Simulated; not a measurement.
## A series of single points on Nb2O5

System: Nb2O5 (7 atoms in the cell).
Method: DFT PBEsol, scalar-relativistic, plane waves, PAW, no spin polarisation.

The 7 runs differ only in the geometry, by a shift of atoms along one path in a fixed cell. The shift s is measured from run 4: O3 moves along the Cartesian direction (−0.68, 0.00, 0.73), and Nb1, Nb2, O4, O5, O6 and O7 with it in fixed proportion. The structure derives from a Materials Project entry.

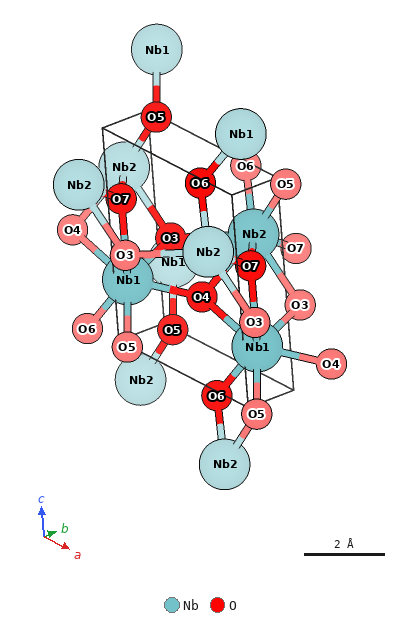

Figure 1. The structure of run 4 (ball-and-stick view of the cell of the calculation, set on other vectors, seen slightly off an axis; neighbours outside the cell are drawn fainter; atoms are numbered from 1 in the order of the input). An atom can appear more than once, as a periodic image.

**Input of run 4**
```yaml
crystal:
  lattice:
    - [2.9807452908, -2.544948369, 0.0079986715]
    - [2.9807452908, 2.544948369, 0.0079986715]
    - [-2.6869579207, 0.0, 5.0748997051]
  atoms:
    - { symbol: Nb, position: [0.7629655051, 0.8555139527, 0.7068143448] }
    - { symbol: Nb, position: [0.1527744367, 0.2304257931, 0.2920555936] }
    - { symbol: O, position: [0.7192737486, 0.2734129936, 0.5108540726] }
    - { symbol: O, position: [0.2085074946, 0.6418202618, 0.6466476696] }
    - { symbol: O, position: [0.1169945605, 0.2417568056, 0.9617253221] }
    - { symbol: O, position: [0.756735095, 0.8927075093, 0.0424307401] }
    - { symbol: O, position: [0.3667140208, 0.7723235454, 0.3449044762] }
basis:
  ecutwfc: 420
kpoints:
  mp_grid: { grid: [8, 8, 6] }
hamiltonian:
  xc: pbesol
scf:
  occupations: { method: gaussian, width: 0.05 }
output:
  forces: true
  stress: true
  eigenvalues: true
```

Command:
```bash
dft run input.yaml --threads 2 --pin off --max-ram 5120MiB --backend cpu --events-out ev --progress --plain --runs-dir out
```

Lattice vectors (Å) and fractional positions of run 4:
```
   2.980745   -2.544948    0.007999
   2.980745    2.544948    0.007999
  -2.686958    0.000000    5.074900
Nb  0.762966  0.855514  0.706814
Nb  0.152774  0.230426  0.292056
O   0.719274  0.273413  0.510854
O   0.208507  0.641820  0.646648
O   0.116995  0.241757  0.961725
O   0.756735  0.892708  0.042431
O   0.366714  0.772324  0.344904
```

Run 6 differs from it as follows:
```diff
-    - { symbol: Nb, position: [0.7629655051, 0.8555139527, 0.7068143448] }
-    - { symbol: Nb, position: [0.1527744367, 0.2304257931, 0.2920555936] }
-    - { symbol: O, position: [0.7192737486, 0.2734129936, 0.5108540726] }
-    - { symbol: O, position: [0.2085074946, 0.6418202618, 0.6466476696] }
-    - { symbol: O, position: [0.1169945605, 0.2417568056, 0.9617253221] }
-    - { symbol: O, position: [0.756735095, 0.8927075093, 0.0424307401] }
-    - { symbol: O, position: [0.3667140208, 0.7723235454, 0.3449044762] }
+    - { symbol: Nb, position: [0.7596611542, 0.8596581474, 0.7062493139] }
+    - { symbol: Nb, position: [0.1569186314, 0.2271214422, 0.2914905627] }
+    - { symbol: O, position: [0.7156171196, 0.2697563646, 0.5217081453] }
+    - { symbol: O, position: [0.1989230147, 0.6460874031, 0.6424237425] }
+    - { symbol: O, position: [0.1218455955, 0.241002756, 0.9638033532] }
+    - { symbol: O, position: [0.7559810454, 0.8975585443, 0.0445087712] }
+    - { symbol: O, position: [0.3709811621, 0.7627390655, 0.3406805491] }
```

**Results, with one run withheld**

```tsv
run	shift s of O3 (Å)	free energy per atom, from the lowest run given (meV)	pressure (GPa)	gap on the mesh (eV)	force along the path (eV/Å)
1	−0.2750	5.06	1.07	1.84	0.463
2	−0.1750	0.83	0.27	1.81	0.163
3	−0.0250	0.00	0.07	1.84	−0.073
4	0.0000	0.34	0.15	1.82	−0.115
5	0.0500	1.51	0.41	1.81	−0.220
6	0.0750	?	?	?	?
7	0.1000	3.58	0.81	1.82	−0.367
```

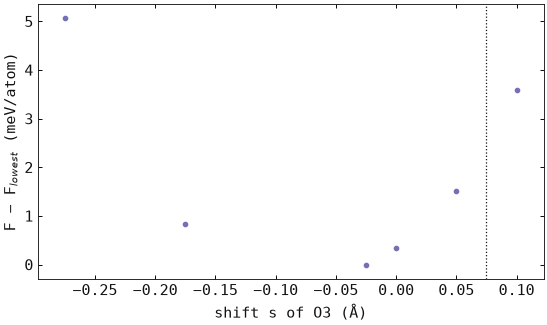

Figure 2. Free energy per atom of the runs given; the dotted line marks run 6.

What should run 6 give?

A cubic polynomial in the coordinate, fitted to the 6 runs given, misses them by at most 0.12 meV per atom. With x = s + 0.0542, it reads F = −0.37399 + 6.0507 x + 130.55 x² − 36.674 x³ (meV per atom). At run 6 it gives 2.51 meV per atom, and the run itself gives 2.41. The slope of the fit gives a force −dF/ds of −0.266 eV/Å along the path (summed over the atoms that move), and the printed forces give −0.287 eV/Å. The fit has its minimum at s = −0.0772 Å. The gap on the mesh lies between 1.81 eV (run 5) and 1.84 eV (run 3); run 6 has 1.81 eV. These are gaps of this functional on this mesh, which can miss the band edges; they aren't the measured gap.

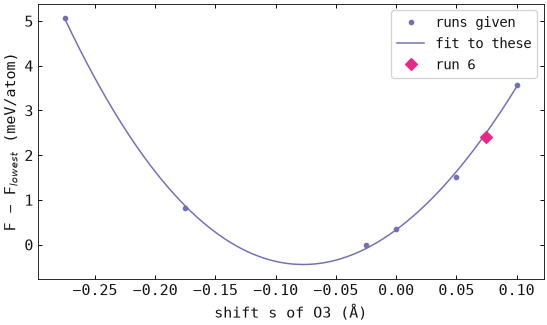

Figure 3. The fit and the withheld run.

**Output, shortened to warnings, some set-up lines, iterations and results (run 6)**
```
Basis set: ecut = 420 eV, 1529 PW (Γ), exchange–correlation on 54×54×80 points (8 copies of the dense FFT grid, shifted against one another)
Symmetry: 1 space group operations
k-points: 196 of 384 (time reversal used)
Initial density: superposition of atomic densities (neutral atoms: chi_scale 0, normalization atom), corrected by the library's trained network
[...]
SCF iter   1: F=—  HF=-11799.092986 eV  |F-HF|=—  |Δ(HF+E_count)|=         —  Δρ=2.15e-2  dr2=3.13e-1  ethr=1.77e-3  ⟨swp⟩=6.0  Hψ=28877  notcnv=0
SCF iter   2: F=—  HF=-11799.042997 eV  |F-HF|=—  |Δ(HF+E_count)|=   5.00e-2  Δρ=8.45e-3  dr2=4.58e-2  ethr=5.60e-4  ⟨swp⟩=2.3  Hψ=12038  notcnv=0  defer=368
SCF iter   3: F=—  HF=-11799.035688 eV  |F-HF|=—  |Δ(HF+E_count)|=   7.31e-3  Δρ=3.13e-3  dr2=3.60e-3  ethr=8.17e-5  ⟨swp⟩=2.0  Hψ=10435  notcnv=0  defer=172
SCF iter   4: F=—  HF=-11799.036090 eV  |F-HF|=—  |Δ(HF+E_count)|=   4.02e-4  Δρ=7.12e-4  dr2=3.51e-4  ethr=6.43e-6  ⟨swp⟩=2.0  Hψ=11263  notcnv=0  defer=172
SCF iter   5: F=—  HF=-11799.036067 eV  |F-HF|=—  |Δ(HF+E_count)|=   2.29e-5  Δρ=3.19e-4  dr2=7.85e-5  ethr=6.27e-7  ⟨swp⟩=2.0  Hψ=9838  notcnv=0  defer=172
SCF iter   6: F=—  HF=-11799.036073 eV  |F-HF|=—  |Δ(HF+E_count)|=   5.26e-6  Δρ=7.60e-5  dr2=4.85e-6  ethr=1.40e-7  ⟨swp⟩=2.0  Hψ=9204  notcnv=0  defer=172
SCF iter   7: F=—  HF=-11799.036074 eV  |F-HF|=—  |Δ(HF+E_count)|=   1.56e-6  Δρ=3.61e-5  dr2=1.03e-6  ethr=8.67e-9  ⟨swp⟩=2.0  Hψ=9346  notcnv=0  defer=172
SCF iter   8: F=—  HF=-11799.036075 eV  |F-HF|=—  |Δ(HF+E_count)|=   4.62e-7  Δρ=3.36e-5  dr2=7.73e-7  ethr=1.84e-9  ⟨swp⟩=2.0  Hψ=10410  notcnv=0  defer=172
SCF iter   9: F=-11799.036075 eV  HF=-11799.036075 eV  |F-HF|=6.04e-10  |Δ(HF+E_count)|=   1.00e-7  Δρ=5.73e-6  dr2=2.85e-8  ethr=1.79e-10  ⟨swp⟩=6.3  Hψ=28395  notcnv=0
SCF 1 converged in 9 iterations: F = -11799.036075 eV  dr2 = 2.85e-8
SCF converged after 9 iterations
Free energy (F): -11799.036075 eV
Harris-Foulkes:  -11799.036075 eV  (|F-HF|=6.04e-10)
Internal energy: -11799.036075 eV  (E = F + TS)
E sigma→0 (E₀):  -11799.036075 eV
Fermi energy:    11.407120 eV
--- Per-component energies (eV) ---
  E_band       = -276.509525
  E_kinetic    = 1661.839080
  E_local      = -3488.230757  (includes V_loc(G=0)·N_el)
  E_nonlocal   = 475.646738
  E_hartree    = 1178.887977
  E_xc         = -713.113470
  E_vxc        = -892.223153  (∫ρ·V_xc dr)
  E_paw        = -6793.416871  (= ΣΔE_a)
  E_vpaw       = -391.325891  (= ΣTr[D̂ρ^β])
  E_aug_tail   = 0.012149  (compensation charges beyond the density's cutoff)
  E_ewald      = -4121.214779
  E_core_change = 0.553857  (= ΣΔE_core)
  E_smearing   = -0.000000  (= −TS)
  E_closure    = -0.000000  (closes the sum)
  Σ components = -11799.036075   (vs F -11799.036075, Δ=0.00e0)
--- Forces (eV/Å), atoms counted from 1 ---
  atom   1  Nb    -0.14715240    -0.18164371     0.10017775
  atom   2  Nb     0.05072222     0.07970906    -0.05796936
  atom   3  O      0.09810314     0.20566638    -0.08909381
  atom   4  O     -0.02844483    -0.10125098    -0.04989662
  atom   5  O     -0.03050047     0.00129318    -0.08341333
  atom   6  O      0.01403162    -0.02219879     0.07020197
  atom   7  O      0.04320542     0.01845485     0.10999712
  max |Σ_I F_I| component: 3.53e-5 eV/Å
--- Stress (GPa, compression-positive) ---
        0.576829      -1.590143      -0.398916
       -1.590142       0.710012       0.486202
       -0.398917       0.486202       0.493694
  P = ⅓ Tr σ = 0.5935 GPa (5.935 kbar)
```

Run times: 7 timed runs behind this (PBEsol single point; inputs of 7 atoms) took 23 to 24 s of wall time each (median 23 s), on 2 threads of Arm Neoverse V2. The hosts were shared with other jobs. The program was a development build.
